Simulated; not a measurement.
## Single-point calculation, with input and output: In16SiSe16 (part 1 of 2)

In16SiSe16 (defect cell, 33 atoms in the cell), computed with DFT PBE, scalar-relativistic, plane waves, PAW, spin-polarised.

The structure derives from a Materials Project entry. Figures and captions count atoms from 1; the log counts them from 0 in places.

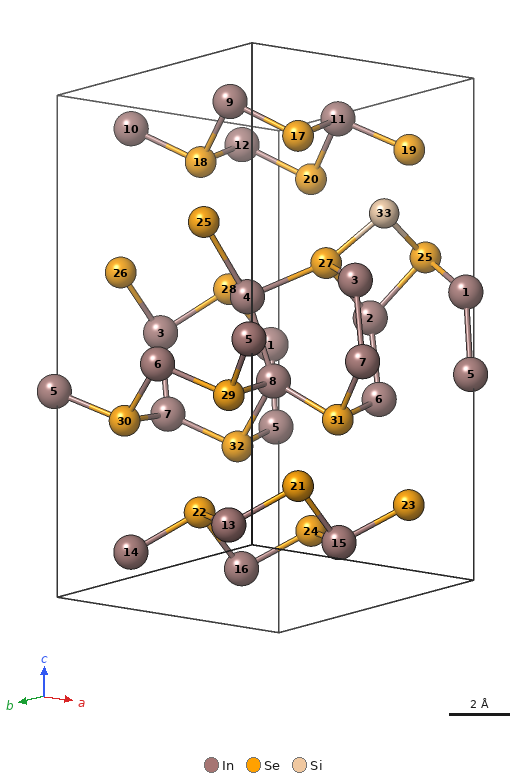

*The structure as given in the input (ball-and-stick view of the cell of the calculation, seen at an oblique angle; atoms are numbered from 1 in the order of the input). An atom can appear more than once, as a periodic image.*

Input
```yaml
crystal:
  lattice:
    - [8.094659, 0.0, 0.0]
    - [-4.047329, 7.01018, 0.0]
    - [0.0, 0.0, 18.052065]
  atoms:
    - { symbol: In, position: [-0.0453015942, -0.0115801294, 0.5695022994] }
    - { symbol: In, position: [-0.0474123115, 0.4768271723, 0.5690170027] }
    - { symbol: In, position: [0.4470017253, -0.0216940133, 0.5561889761] }
    - { symbol: In, position: [0.3649119154, 0.4388992995, 0.56586753] }
    - { symbol: In, position: [0.0070346146, 0.0232984067, 0.4128309906] }
    - { symbol: In, position: [0.0083967215, 0.494729736, 0.4125849409] }
    - { symbol: In, position: [0.508278003, 0.0105572468, 0.401773932] }
    - { symbol: In, position: [0.5730273133, 0.5420034186, 0.4232105269] }
    - { symbol: In, position: [0.2092629604, 0.3508553031, 0.9344858808] }
    - { symbol: In, position: [0.1969843319, 0.8450087359, 0.9311261831] }
    - { symbol: In, position: [0.6927725953, 0.3471347954, 0.9337906877] }
    - { symbol: In, position: [0.6932854298, 0.8402104763, 0.9339473003] }
    - { symbol: In, position: [0.2010920792, 0.3481477975, 0.0900871368] }
    - { symbol: In, position: [0.1959146973, 0.8452736436, 0.0874627128] }
    - { symbol: In, position: [0.6951200837, 0.3444561942, 0.0895114754] }
    - { symbol: In, position: [0.6945871552, 0.8443092537, 0.0896788487] }
    - { symbol: Se, position: [0.3646278255, 0.17846592, 0.8590100066] }
    - { symbol: Se, position: [0.3647947738, 0.6790941838, 0.8592799171] }
    - { symbol: Se, position: [0.8690716227, 0.1817230634, 0.8671601251], spin: 0.2 }
    - { symbol: Se, position: [0.8618023409, 0.6779544639, 0.8601463722] }
    - { symbol: Se, position: [0.3622655057, 0.1757982088, 0.1608752663] }
    - { symbol: Se, position: [0.3619419625, 0.6811582065, 0.1611853273] }
    - { symbol: Se, position: [0.8650600334, 0.1794889552, 0.1590197748] }
    - { symbol: Se, position: [0.8632946249, 0.6786485814, 0.1595148039] }
    - { symbol: Se, position: [0.0140107612, 0.263434982, 0.6715603213] }
    - { symbol: Se, position: [0.1265152453, 0.8183768638, 0.636905181] }
    - { symbol: Se, position: [0.6050182129, 0.3079902334, 0.6361310771], spin: 0.2 }
    - { symbol: Se, position: [0.6072727965, 0.8095126214, 0.636819131], spin: 0.2 }
    - { symbol: Se, position: [0.2119578826, 0.3604799021, 0.3507798462] }
    - { symbol: Se, position: [0.158440048, 0.8348290373, 0.3454962902] }
    - { symbol: Se, position: [0.6879651748, 0.342381167, 0.3336450767] }
    - { symbol: Se, position: [0.686763347, 0.8565193576, 0.3339582244] }
    - { symbol: Si, position: [0.6811914854, 0.0965575301, 0.7183000255], spin: 0.2 }
magnetization:
  spin_polarized: true
basis:
  ecutwfc: 420
  fft_grid_basis: typed
kpoints:
  mp_grid: { grid: [3, 3, 1] }
hamiltonian:
  xc: pbe
  pseudopotentials: { kind: paw }
scf:
  occupations: { method: gaussian, width: 0.05 }
output:
  forces: true
  stress: false
  eigenvalues: true
  bader: true
  write_density: true
  volumetric_format: npy
  populations: true
```

Machine: 4 threads of Arm Neoverse V1, 24 GiB of memory available, shared host.

Launched with:
```bash
dft run input.yaml --threads 4 --pin off --max-ram 10240MiB --backend cpu --events-out ev --progress --plain --runs-dir out
```

The program's output
```
Engine: dft, aarch64-unknown-linux-gnu
Pseudopotentials: kind: paw
Pseudopotential: In, paw, valence charge 13, recommended cutoff 420 eV (normal), In.paw
Pseudopotential: Se, paw, valence charge 16, recommended cutoff 420 eV (normal), Se.paw
Pseudopotential: Si, paw, valence charge 4, recommended cutoff 420 eV (normal), Si.paw
Functional definition: PBE
  parameter kappa = 0.804
  parameter beta = 0.06672455060314922
  exchange = pbe_x(kappa = kappa, mu = beta*pi^2/3)
  correlation = pbe_c(beta = beta)
Crystal: 33 atoms, lattice volume = 1024.365 Å³
Basis set: ecut = 420 eV, 20083 PW (Γ), exchange–correlation on 120×120×250 points (8 copies of the dense FFT grid, shifted against one another)
Bands: 282, of which v1, the nominal top of the filled ones, is band 234 counted from 1 (233 counted from 0)
Symmetry: 1 space group operations
Space group: P1 (ITA 1), of the structure as read, at distance tolerance 1.0e-4 Å
Magnetic group: BNS 1.1 (UNI 1), of the structure as read, at distance tolerance 1.0e-4 Å
k-points: 5 of 9 (time reversal used)
Non-local potential: In, projectors of the file, l = 0: 2, l = 1: 2, l = 2: 2, l = 3: 2
Non-local potential: Se, projectors of the file, l = 0: 2, l = 1: 2, l = 2: 3, l = 3: 1
Non-local potential: Si, projectors of the file, l = 0: 2, l = 1: 2, l = 2: 2
PAW form: soft (Blöchl's): semilocal exchange-correlation on the pseudo side does not see the compensation charge
PAW one-centre angular grid: In, 590 points (default); XC on 64 Gauss nodes
PAW one-centre angular grid: Se, 590 points (default); XC on 64 Gauss nodes
PAW one-centre angular grid: Si, 110 points (default); XC on 64 Gauss nodes
Initial density: superposition of atomic densities (chi_scale 0.1, normalization cell, long waves kept (reshape's long-wave potential 0.87 eV rms))
Starting moments: Σ|m| = 0.8 μB on 4 of 33 sites
Initial wavefunctions: pseudopotential atomic-orbital guess
Functional: x = pbe(κ = 0.804, μ = 0.2195149727645171), c = pbe(β = 0.06672455060314922)
SCF iter   1: F=—  HF=-177744.245525 eV  |F-HF|=—  |Δ(HF+E_count)|=         —  Δρ=2.56e-2 (↑2.56e-2 ↓2.42e-2)  dr2=1.47e2  dr2_m=1.72e-1  M=0.001 μB ∫|m|=0.156 μB  β_m=0.30  ethr=3.10e-3  ⟨swp⟩=6.0  Hψ=11069  notcnv=0
preconditioner: auto → Resta (q_TF=auto, 2.394 Å⁻¹)  ε∞=3.0  [insulator: Δε(μ)=0.191 eV  Ē_g=14.320 eV  σ=0.050 eV  W_gap=0.99  n_scr=222 (ndim 8)  ℏωp=20.4 eV  f_vac=0.076  D(μ)=0.11/eV (n_scr^D=0)  ε∞_Penn≈3.0]
spin=Collinear: Resta preconditioning applied to the charge; magnetization (m = ρ↑ − ρ↓) channel mixes plain (no charge-response kernel on spin).
SCF iter   2: F=—  HF=-177723.473712 eV  |F-HF|=—  |Δ(HF+E_count)|=    2.08e1  Δρ=1.24e-2 (↑1.24e-2 ↓1.13e-2)  dr2=1.24e1  dr2_m=8.52e-2  M=0.000 μB ∫|m|=0.097 μB  β_m=0.30  ethr=3.10e-3  ⟨swp⟩=3.0  Hψ=4930  notcnv=0  defer=407
SCF iter   3: F=—  HF=-177721.277853 eV  |F-HF|=—  |Δ(HF+E_count)|=    2.20e0  Δρ=7.97e-3 (↑7.97e-3 ↓7.12e-3)  dr2=2.26e0  dr2_m=4.21e-2  M=0.000 μB ∫|m|=0.074 μB  β_m=0.30  ethr=2.64e-3  ⟨swp⟩=3.0  Hψ=3381  notcnv=0  defer=411
SCF iter   4: F=—  HF=-177720.844192 eV  |F-HF|=—  |Δ(HF+E_count)|=   4.34e-1  Δρ=5.26e-3 (↑5.26e-3 ↓4.73e-3)  dr2=8.15e-1  dr2_m=2.08e-2  M=0.000 μB ∫|m|=0.057 μB  β_m=0.30  ethr=4.82e-4  ⟨swp⟩=4.2  Hψ=2855  notcnv=0  defer=411
SCF iter   5: F=—  HF=-177720.621381 eV  |F-HF|=—  |Δ(HF+E_count)|=   2.23e-1  Δρ=1.46e-3 (↑1.46e-3 ↓1.43e-3)  dr2=8.58e-2  dr2_m=1.02e-2  M=0.000 μB ∫|m|=0.043 μB  β_m=0.30  ethr=1.74e-4  ⟨swp⟩=3.9  Hψ=5409  notcnv=0  defer=409
SCF iter   6: F=—  HF=-177720.624544 eV  |F-HF|=—  |Δ(HF+E_count)|=   3.16e-3  Δρ=9.83e-4 (↑8.86e-4 ↓9.83e-4)  dr2=1.51e-2  dr2_m=5.07e-3  M=0.000 μB ∫|m|=0.034 μB  β_m=0.30  ethr=1.83e-5  ⟨swp⟩=3.8  Hψ=5016  notcnv=0  defer=407
Mixer restart at iter 6: flushing history
spin-set hold released at iteration 6 (site moments contracting): the magnetisation degrees of freedom join the quasi-Newton model from the next iteration; the mixer history was flushed
SCF iter   7: F=—  HF=-177720.627316 eV  |F-HF|=—  |Δ(HF+E_count)|=   2.77e-3  Δρ=7.14e-4 (↑6.25e-4 ↓7.14e-4)  dr2=7.05e-3  dr2_m=2.51e-3  M=0.000 μB ∫|m|=0.027 μB  β_m=0.60  ethr=3.23e-6  ⟨swp⟩=2.0  Hψ=2782  notcnv=0  defer=407
SCF iter   8: F=—  HF=-177720.635180 eV  |F-HF|=—  |Δ(HF+E_count)|=   7.86e-3  Δρ=2.31e-4 (↑2.31e-4 ↓2.21e-4)  dr2=1.75e-2  dr2_m=7.85e-5  M=0.000 μB ∫|m|=0.010 μB  β_m=0.51  ethr=1.51e-6  ⟨swp⟩=2.2  Hψ=3077  notcnv=0  defer=407
SCF iter   9: F=—  HF=-177720.634910 eV  |F-HF|=—  |Δ(HF+E_count)|=   2.70e-4  Δρ=7.84e-5 (↑7.80e-5 ↓7.84e-5)  dr2=6.56e-4  dr2_m=3.36e-6  M=0.000 μB ∫|m|=0.005 μB  β_m=0.58  ethr=1.51e-6  ⟨swp⟩=2.2  Hψ=2845  notcnv=0  defer=407
SCF iter  10: F=—  HF=-177720.635449 eV  |F-HF|=—  |Δ(HF+E_count)|=   5.40e-4  Δρ=4.30e-5 (↑4.27e-5 ↓4.30e-5)  dr2=1.38e-4  dr2_m=3.56e-6  M=-0.000 μB ∫|m|=0.002 μB  β_m=0.79  ethr=1.40e-7  ⟨swp⟩=2.0  Hψ=2983  notcnv=0  defer=407
SCF iter  11: F=—  HF=-177720.635701 eV  |F-HF|=—  |Δ(HF+E_count)|=   2.52e-4  Δρ=8.96e-6 (↑8.87e-6 ↓8.96e-6)  dr2=1.15e-5  dr2_m=4.97e-8  M=-0.000 μB ∫|m|=0.000 μB  β_m=0.73  ethr=2.96e-8  ⟨swp⟩=2.0  Hψ=3153  notcnv=0  defer=407
SCF iter  12: F=—  HF=-177720.635793 eV  |F-HF|=—  |Δ(HF+E_count)|=   9.18e-5  Δρ=3.61e-6 (↑3.61e-6 ↓3.51e-6)  dr2=1.57e-6  dr2_m=1.27e-8  M=-0.000 μB ∫|m|=0.000 μB  β_m=0.70  ethr=2.46e-9  ⟨swp⟩=2.0  Hψ=5110  notcnv=0  defer=407
SCF iter  13: F=—  HF=-177720.635794 eV  |F-HF|=—  |Δ(HF+E_count)|=   8.32e-7  Δρ=1.84e-6 (↑1.78e-6 ↓1.84e-6)  dr2=2.03e-7  dr2_m=4.42e-9  M=-0.000 μB ∫|m|=0.000 μB  β_m=0.85  ethr=3.36e-10  ⟨swp⟩=2.0  Hψ=4103  notcnv=0  defer=407
SCF iter  14: F=-177720.635794 eV  HF=-177720.635794 eV  |F-HF|=2.12e-8  |Δ(HF+E_count)|=   5.30e-7  Δρ=6.92e-7 (↑6.92e-7 ↓6.48e-7)  dr2=4.07e-8  dr2_m=2.16e-10  M=-0.000 μB ∫|m|=0.000 μB  ethr=2.14e-11  ⟨swp⟩=12.4  Hψ=14243  notcnv=0
SCF 1 converged in 14 iterations: F = -177720.635794 eV  dr2 = 4.07e-8
  greatest PAW one-centre occupation: 1.000 electrons in one spin orbital (limit 2), on the Se atom at site 24 (counted from 0), in its partial waves of l = 2
```

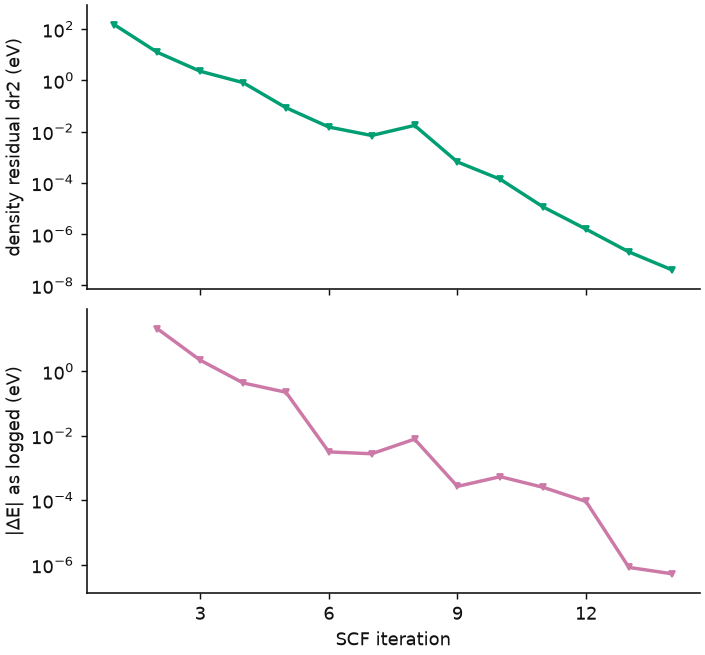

*Convergence of the self-consistent field: density residual dr2 and size of the energy change against the SCF iteration.*

The residual comes down, with one marked jump up, by a factor of about 2.5, at step 8.

```
WARN: the starting moments were not kept: the SCF closed with an absolute magnetisation of 4.7e-5 μB, where they sum to 0.8 μB in size (4 sites). That is at most 0.1 of that sum. Measured as dr2_m measures the in/out step, that magnetisation stands 3.8e-11 eV from none, at or under the dr2_threshold of 1.0e-7 eV: it is no larger than a step whose dr2_m would equal this threshold. The system may hold no moment; this SCF shows only that its start led to no more than that. To try another start: raise the starting moments (crystal.atoms[].spin, magnetization.per_species, magnetization.initial_magnetization, or on a non-collinear deck that types none of these the spinor_matrix: blocks that start its atoms; where the total moment is fixed, keep their sum and leave initial_magnetization as it is; typed ones take the place of any that the run laid by itself, positive ones on a crystal's lanthanoids without a Hubbard term where scf.initial_density.shell_occupations: [] is typed) or, if the notice of its spin-set hold's release reads "site moments contracting" or "site moments show no strong build", lengthen the hold (scf.mixing.spin_hold: { on: { confirm: 4 } }). Each may lead to a state that holds a moment. A second SCF, from the converged charge density, with the starting moments and any scf.initial_density.shell_occupations laid on it anew, would have followed, and was not run: the deck does not ask for one (magnetization.retry_lost_moments is false, the default). To let it run, set magnetization.retry_lost_moments: true and run the deck again, where that key's refused combinations let it; where memory then withholds it, that run's warning says so.
SCF converged after 14 iterations
Magnetization: -0.0000 μB (234.0000 up, 234.0000 down)
Absolute magnetization: 0.0000 μB (∫|ρ↑−ρ↓|, with the PAW one-centre terms)
Spin contamination: 0.0000 ħ² per cell (⟨S²⟩ above its minimum at these occupations)
Per-site moments (μB) at R_I (Å): [(8.462617972410784e-8, 1.1086790013400922), (8.898757194090309e-8, 1.109567211074343), (3.646471872795494e-7, 1.1045951528416764), (7.835236264838547e-7, 1.2074890634971134), (-1.3723557394190079e-8, 1.0857706185198683), (-1.2138674649867646e-8, 1.0860174445601547), (2.361123664409449e-8, 1.0863685140374428), (1.7034296330618621e-7, 1.1357797544392276), (2.054218509756068e-7, 1.102246157454219), (-1.2948370723387235e-8, 1.1034147264348733), (2.1592194116230553e-7, 1.1003290841560507), (2.179391846129172e-7, 1.10070794414083), (8.862748108035352e-9, 1.0989517587724627), (-2.4406973470633333e-8, 1.1010751978012128), (3.050507094424643e-8, 1.098017159495368), (3.154375751302483e-8, 1.0978794659833921), (-6.48533348836308e-8, 1.1003290841560507), (-6.147106596012277e-8, 1.10070794414083), (-2.824072647186066e-6, 1.1041189706703178), (-2.150624508617496e-8, 1.10273355383493), (2.1419052092813518e-7, 1.0992571891021456), (2.1071093904260393e-7, 1.0990710680440055), (-8.104953454234273e-8, 1.0981199525393393), (1.8994234205574212e-7, 1.0978794659833921), (2.4004978144971415e-6, 1.0234148380376213), (-1.0060906229419233e-7, 1.1045951528416764), (-9.918967314636013e-7, 1.0569072545181377), (-9.107131142803114e-7, 1.0541032360883316), (6.400261316765356e-7, 1.0857706185198683), (3.160169197753836e-7, 1.0949952979604856), (2.3235426300790202e-7, 1.0863685140374428), (2.365684352308924e-7, 1.0868629722579617), (-4.953650812590565e-6, 1.0234148380376213)]
Free energy (F): -177720.635794 eV
Harris-Foulkes:  -177720.635794 eV  (|F-HF|=2.12e-8)
Internal energy: -177720.635794 eV  (E = F + TS)
E sigma→0 (E₀):  -177720.635794 eV
Fermi energy:    6.805118 eV
--- Per-component energies (eV) ---
  E_band       = -7658.188763
  E_kinetic    = 5805.738736
  E_local      = -67303.621300  (includes V_loc(G=0)·N_el)
  E_nonlocal   = -3631.136037
  E_hartree    = 31006.456821
  E_xc         = -5161.346828
  E_vxc        = -3196.732453  (∫ρ·V_xc dr)
  E_paw        = -97566.947648  (= ΣΔE_a)
  E_vpaw       = -1345.342950  (= ΣTr[D̂ρ^β])
  E_aug_tail   = -0.009165  (compensation charges beyond the density's cutoff)
  E_ewald      = -40869.770374
  E_smearing   = -0.000000  (= −TS)
  E_closure    = 0.000000  (closes the sum)
  Σ components = -177720.635794   (vs F -177720.635794, Δ=0.00e0)
--- Forces (eV/Å), atoms counted from 1 ---
  atom   1  In    -0.00774094    -0.01741545    -0.01568105
  atom   2  In    -0.01397866     0.00791648    -0.00333366
  atom   3  In    -0.00340276     0.00261235    -0.00607429
  atom   4  In     0.00476483     0.00562758    -0.02722155
  atom   5  In    -0.00203035     0.02144368     0.00538539
  atom   6  In     0.00929066    -0.01439647    -0.00401918
  atom   7  In     0.00386396    -0.01079663    -0.01008468
  atom   8  In    -0.00159602    -0.00473026     0.00399084
  atom   9  In    -0.00830981     0.00272542     0.00401961
  atom  10  In     0.00452612     0.00058725    -0.00619568
  atom  11  In     0.01231255     0.00176961     0.00787621
  atom  12  In     0.00230600     0.00102625     0.00073365
  atom  13  In     0.00465816    -0.00445777     0.00230208
  atom  14  In    -0.00199612     0.00132675     0.00183010
  atom  15  In    -0.00637892     0.00291260     0.00030420
  atom  16  In     0.00320180     0.00075784    -0.00245696
  atom  17  Se     0.00218473     0.00094345     0.00747669
  atom  18  Se    -0.00124839     0.01201621     0.00344214
  atom  19  Se    -0.00388751    -0.02058594    -0.01205144
  atom  20  Se     0.00833522     0.00709262     0.00743860
  atom  21  Se    -0.00141730    -0.00368234    -0.00238123
  atom  22  Se     0.00030466    -0.00335842    -0.01010956
  atom  23  Se    -0.00179813     0.00811394    -0.00821652
  atom  24  Se     0.00204737     0.00322397    -0.00475469
  atom  25  Se     0.00675952     0.00829379     0.00332563
  atom  26  Se     0.01452562     0.00515183     0.00281082
  atom  27  Se     0.01564596    -0.00383742     0.00246894
  atom  28  Se    -0.01526141     0.00179168    -0.00456648
  atom  29  Se     0.00023784     0.01562344    -0.00696841
  atom  30  Se     0.00215672    -0.00510220     0.02188413
  atom  31  Se    -0.01683217    -0.01785782     0.02805097
  atom  32  Se    -0.01314316    -0.00984545     0.01771550
  atom  33  Si     0.00188545     0.00510127     0.00309342
  max |Σ_I F_I| component: 3.35e-5 eV/Å
--- Band table (eV; the first three rows and the last of 10) ---
```

Time and hardware: the run behind this (33 atoms in its input) took 5.5 min of wall time on 4 threads of Arm Neoverse V1. The machine was shared with other jobs. The program was a development build.
